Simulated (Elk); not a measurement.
A periodic structure is given below.

```cif
data_structure
_symmetry_space_group_name_H-M 'F m -3 m'
_symmetry_Int_Tables_number 225
_cell_length_a 6.2680
_cell_length_b 6.2680
_cell_length_c 6.2680
_cell_angle_alpha 90.000
_cell_angle_beta 90.000
_cell_angle_gamma 90.000
_cell_volume 246.26
loop_
_atom_site_label
_atom_site_type_symbol
_atom_site_symmetry_multiplicity
_atom_site_Wyckoff_symbol
_atom_site_fract_x
_atom_site_fract_y
_atom_site_fract_z
_atom_site_occupancy
Sm1 Sm 4 b 0.50000 0.00000 0.00000 1
Sb1 Sb 4 a 0.00000 0.00000 0.00000 1
```

> Summarise the structure in words.

The formula is SmSb. The space group is Fm-3m (No. 225); the lattice is face-centred cubic. The structure is of the kind named rock salt (NaCl type). The cell has 8 atoms, namely 4 Sm, 4 Sb. The coordination shell of Sm holds six Sb in an octahedral arrangement at 3.13 Å. Sb is coordinated by six Sm in an octahedral arrangement at 3.13 Å. The bonds build a three-dimensional framework.

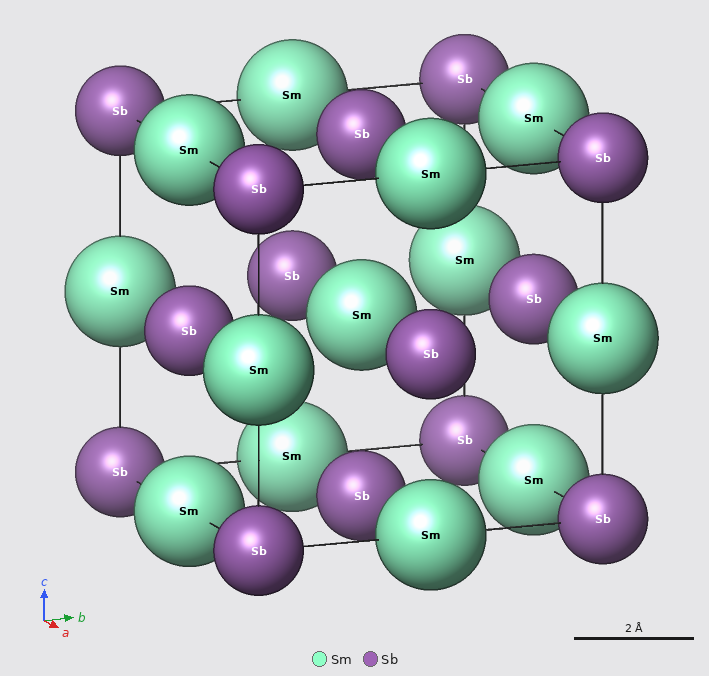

View slightly off an axis, drawn as a spheres-only model. Lines trace the edges of the conventional unit cell. Colours: samarium green, antimony purple.

It goes back to a structure as deposited in the Crystallography Open Database. Earlier steps of the study may have refined or changed the cell and positions. It went into a calculation with Elk.

Cost: the Elk run behind this (2 atoms in its input) took 34 s (wall time) on 2 threads of Arm Neoverse V2. Launch command: `OMP_NUM_THREADS=2 elk`. The host was shared with other jobs, which can slow a run.
